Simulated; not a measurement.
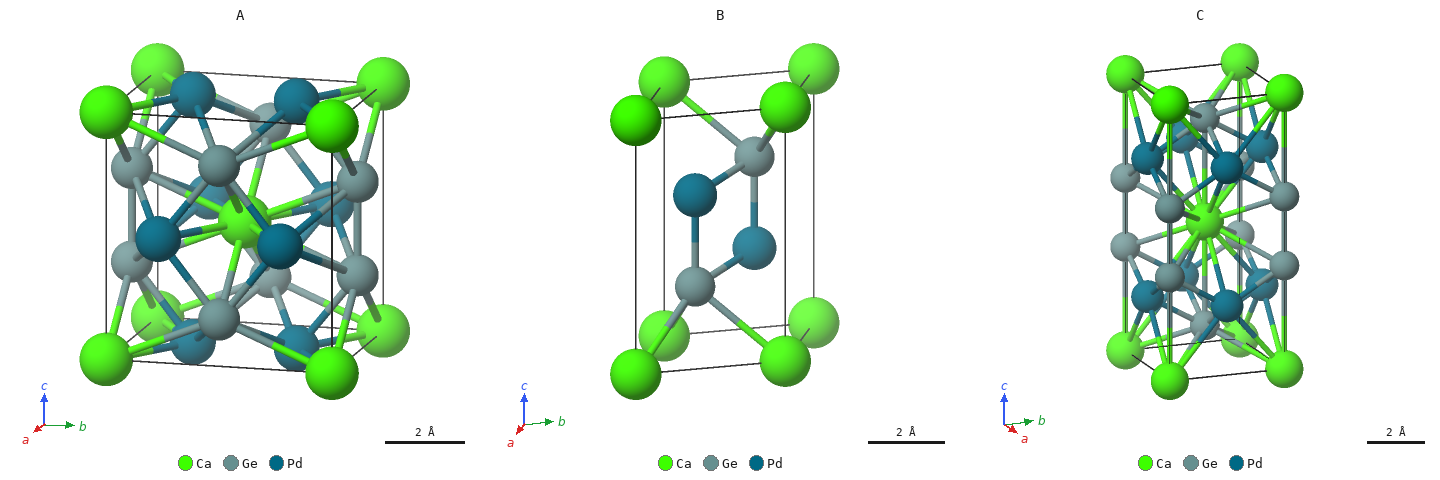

Three structures of CaGe$_{2}$Pd$_{2}$, each relaxed to rest (conventional cells in solid outline, small ones repeated, each panel with its own scale). Method: DFT PBE, scalar-relativistic, plane waves, PAW, without spin polarisation.

What are the structures shown?

Answer. A: 10 atoms a cell on a body-centred orthorhombic lattice, Immm; B: CaAl₂Si₂ type, P-3m1; C: ThCr₂Si₂ type, I4/mmm.

Which of these is lowest in energy, and how far above it do the others lie?

Answer. C, then B (+164 meV/atom) and A (+213 meV/atom), energies at zero smearing.

Collect the results in a table.

Answer.
| panel | structure | E − E(lowest) (meV/atom) | volume (Å³/atom) | gap (eV) |
| --- | --- | --- | --- | --- |
| C | I4/mmm | 0 | 19.3 | metal |
| B | P-3m1 | 164 | 21.0 | metal |
| A | Immm | 213 | 18.8 | metal |

Some of these may be structure types tried for this composition rather than known phases, and the most stable form need not be among them. Gaps are taken on the k-mesh or band path of each run.

Timing: 3 timed runs behind this (PBE cell relaxation; inputs of 5 atoms) needed 2.7 to 4.4 min of wall time each, on one thread of Arm Neoverse V1. Launch command: `dft run input.yaml --threads 1 --pin off --max-ram 2560MiB --backend cpu --events-out ev --progress --plain --runs-dir out`. The hosts were shared, and the program was a development build.
